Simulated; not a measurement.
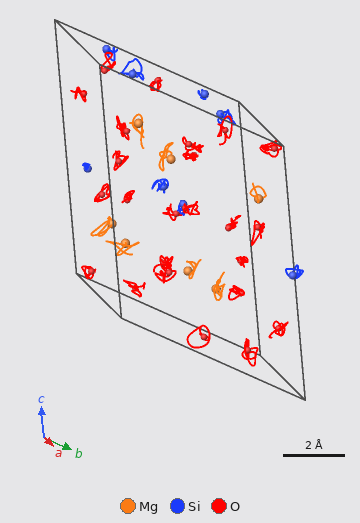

First-principles dynamics of MgSiO3 with a Mg vacancy (39 atoms in the cell), 270 fs long. It starts from the last geometry of an earlier run, with fresh velocities. Lines trace each atom's path, in the colour of its element; spheres stand at the starting positions. Seen slightly off an axis in the reduced simulation cell.

Computed with DFT PBE, scalar-relativistic, plane waves, PAW. Settings: plane-wave cutoff 420 eV; k-point mesh 2 × 2 × 2; Fermi-Dirac smearing 0.05 eV; low-accuracy preset; Nosé-Hoover thermostat (NVT); set temperature 2400 K; time step 1.5 fs; thermostat time 100.0 fs.

Input file:
```yaml
accuracy: low
crystal:
  lattice:
    - [0.0, 7.03698, 4.87356]
    - [5.028396, 0.0, 4.87356]
    - [5.028396, 7.03698, 0.0]
  atoms:
    - { symbol: Mg, position: [0.40337575, 0.04251311, 0.37828034] }
    - { symbol: Mg, position: [0.91731136, 0.1149655, 0.80195597] }
    - { symbol: Mg, position: [0.55749756, 0.41200248, 0.67222988] }
    - { symbol: Si, position: [0.50127666, -0.00217458, 0.01044843] }
    - { symbol: Si, position: [0.22267632, 0.24325264, 0.77765663] }
    - { symbol: Si, position: [0.01426914, 0.01277785, 0.46941057] }
    - { symbol: Si, position: [0.75202519, 0.27057299, 0.25074302] }
    - { symbol: O, position: [0.91007317, 0.1556685, 0.33914887] }
    - { symbol: O, position: [0.58704821, 0.34402734, 0.15663176] }
    - { symbol: O, position: [0.66540182, 0.91795187, 0.09729272] }
    - { symbol: O, position: [0.84065683, 0.54304716, 0.40480849] }
    - { symbol: O, position: [0.27707488, 0.91043903, 0.27849301] }
    - { symbol: O, position: [0.04234191, 0.79116347, 0.0042455] }
    - { symbol: O, position: [0.43630831, 0.26829662, 0.01552562] }
    - { symbol: O, position: [0.27842758, 0.00028181, 0.67476394] }
    - { symbol: O, position: [0.23192004, 0.55643681, 0.24813513] }
    - { symbol: O, position: [0.4703456, 0.74068438, 0.4818497] }
    - { symbol: O, position: [0.08876639, 0.22732508, 0.46101665] }
    - { symbol: O, position: [0.21406136, 0.48039795, 0.85516024] }
    - { symbol: Mg, position: [0.63879004, 0.93033907, 0.62637825] }
    - { symbol: Mg, position: [0.8804344, 0.5923745, 0.8464429] }
    - { symbol: Mg, position: [0.404858, 0.55513186, 0.34682587] }
    - { symbol: Mg, position: [0.13452947, 0.87940885, 0.1378087] }
    - { symbol: Si, position: [-0.01027519, 0.50345678, 0.47998053] }
    - { symbol: Si, position: [0.72991448, 0.73295634, 0.27966653] }
    - { symbol: Si, position: [0.50077853, 0.4897946, -0.00072154] }
    - { symbol: Si, position: [0.24473873, 0.74933795, 0.76029319] }
    - { symbol: O, position: [0.44636593, 0.69406847, 0.80867909] }
    - { symbol: O, position: [0.07007434, 0.8427466, 0.67157752] }
    - { symbol: O, position: [0.15574785, 0.42301289, 0.60017616] }
    - { symbol: O, position: [0.35349611, 0.07412668, 0.88770795] }
    - { symbol: O, position: [0.78556906, 0.43071736, 0.77690336] }
    - { symbol: O, position: [0.51370671, 0.30107407, 0.51634432] }
    - { symbol: O, position: [0.92684949, 0.75942349, 0.53020958] }
    - { symbol: O, position: [0.75053751, 0.54312753, 0.19546282] }
    - { symbol: O, position: [0.71965962, 0.10999693, 0.73219001] }
    - { symbol: O, position: [0.96331605, 0.25789205, 0.97459377] }
    - { symbol: O, position: [0.56535564, 0.74135068, 0.98954479] }
    - { symbol: O, position: [0.72328016, 0.98315507, 0.31819027] }
basis:
  ecutwfc: 420.0
kpoints:
  mp_grid: { grid: [2, 2, 2] }
hamiltonian:
  xc: pbe
scf:
  occupations: { method: fermi_dirac, width: 0.05 }
  lower_state_search: "off"
md:
  timestep: 1.5
  n_steps: 180
  ensemble: nvt_nose_hoover
  temperature: 2400.0
  initial_velocities: maxwell_boltzmann
  seed: 262383
  nose_hoover: { tau: 100.0, chain_length: 3 }
```

Command:
```bash
dft run input.yaml --threads 2 --pin off --max-ram 5120MiB --backend cpu --events-out ev --progress --plain --runs-dir out
```

How do the atoms move?

Root-mean-square distances from the starting positions over the second half, with the common drift of all atoms taken out: Mg 0.47 Å, O 0.32 Å, Si 0.28 Å. Against the typical shortest distance between atoms in the first frame, about 1.8 Å these are large excursions, but over 270 fs one can't yet tell strong vibration from the start of diffusion. Bond changes: one O–Si bond breaks at about 225 fs. Over the second half the temperature averages 2254 K (spread ±177 K). The potential energy in the second half lies on average 140 meV per atom above the first frame.

Limits of the set-up: the program's low-accuracy preset was used; the periodic images lie only 7.0 Å apart, so the values are limited by the cell's size.

Cost: 26 min on 2 threads of Intel(R) Xeon(R) Platinum 8375C CPU @ 2.90GHz (Ice Lake) (shared host), peak memory 1.3 GiB.
